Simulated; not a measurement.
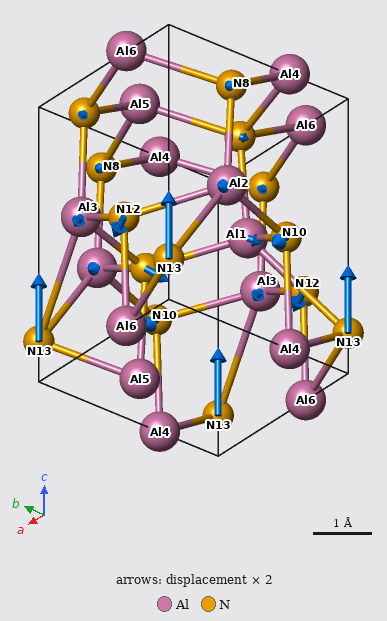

A relaxation of a defect cell of composition Al₆N₇ (cell charge −1). The starting structure is drawn; blue arrows show the displacements, magnified 2 times.

The picture is a ball-and-stick view of the cell of the calculation, reduced to other axes, seen from a free direction. Lengths and directions refer to the drawn axes.

Case: N interstitial, charge -1, atoms relaxed at the host's cell.

Computed with DFT PBE, scalar-relativistic, plane waves, PAW.

The input:
```yaml
crystal:
  lattice:
    - [0.0, 0.0, 5.0180433219]
    - [4.6953126299, -2.7108400108, 0.0]
    - [0.0, 5.4216800216, 0.0]
  atoms:
    - { symbol: Al, position: [0.5028588553, 0.3246413582, 0.3246413582] }
    - { symbol: Al, position: [0.5028588553, 0.0, 0.6753586418] }
    - { symbol: Al, position: [0.5028588553, 0.6753586418, 1.0] }
    - { symbol: Al, position: [1.0015673136, 0.0, 0.3259407078] }
    - { symbol: Al, position: [1.0015673136, 0.6740592922, 0.6740592922] }
    - { symbol: Al, position: [1.0015673136, 0.3259407078, 1.0] }
    - { symbol: "N", position: [0.8732654788, 0.349827038, 0.349827038] }
    - { symbol: "N", position: [0.8732654788, 0.0, 0.650172962] }
    - { symbol: "N", position: [0.8732654788, 0.650172962, 1.0] }
    - { symbol: "N", position: [0.402487299, 0.0, 0.3453292359] }
    - { symbol: "N", position: [0.402487299, 0.6546707641, 0.6546707641] }
    - { symbol: "N", position: [0.402487299, 0.3453292359, 1.0] }
    - { symbol: "N", position: [0.1477964934, 0.0, 0.0] }
  host:
    lattice:
      - [3.1302084199, 0.0, 0.0]
      - [-1.56510421, 2.7108400108, 0.0]
      - [0.0, 0.0, 5.0180433219]
    atoms:
      - { symbol: Al, position: [0.6666666667, 0.3333333333, 0.4992342259] }
      - { symbol: Al, position: [0.3333333333, 0.6666666667, 0.9992342259] }
      - { symbol: "N", position: [0.6666666667, 0.3333333333, 0.8807657741] }
      - { symbol: "N", position: [0.3333333333, 0.6666666667, 0.3807657741] }
total_charge: -1
basis:
  ecutwfc: 420
  xc_grid: 2
kpoints:
  mp_grid: { grid: [2, 2, 2], shift: [0.0, 0.0, 0.0] }
hamiltonian:
  xc: pbe
scf:
  occupations: { method: gaussian, width: 0.01 }
output:
  forces: true
  stress: false
  eigenvalues: true
  charged_corrections:
    defect_position: [0.20833333, 0.0, 0.0]
    epsilon: [[8.2944, 0.0, 0.0], [0.0, 8.2944, 0.0], [0.0, 0.0, 9.8365]]
  write_density: true
  write_potential: true
  elf: true
  volumetric_format: npy
relax:
  adjacent_minimum: "off"
  f_tol: 0.025
  max_steps: 45
```

Launched with:
```bash
dft run input.yaml --threads 4 --pin off --max-ram 8192MiB --backend cpu --events-out ev --progress --plain --runs-dir out
```

### What did the optimiser do to the structure, and how much energy did it gain?

The atom that moves furthest is N13 (0.62 Å along +c). By element the largest moves are N 0.62 Å, Al 0.14 Å. The cell doesn't change. Among the contacts that change: Al1–N13 2.504 → 1.966 Å, Al4–N13 1.913 → 2.224 Å, Al4–N10 2.015 → 1.905 Å, Al1–N10 1.887 → 1.983 Å. Among the angles between lasting bonds that change: Al4–N13–Al5 106.2° → 86.8°, Al2–N11–Al3 107.7° → 90.4°, N7–Al5–N13 177.6° → 162.7°. Over 13 accepted moves (14 points after the start) the energy falls by 0.695 eV per cell of the calculation. The largest force component goes from 1 to 0.0031 eV/Å. 1 step only repeated the SCF at the same geometry.

Limits of the set-up: the k-point mesh may be coarse for a cell with partly filled bands; the periodic images lie only 5.0 Å apart, so the values are limited by the cell's size; the cell is charged, on a uniform background, and energies carry no finite-size correction.

Timing: the PBE relaxation behind this (13 atoms in its input) took 8 s of wall time on 4 threads of Arm Neoverse V1, with a peak memory of 0.4 GiB. The machine was shared, and the program was a development build.
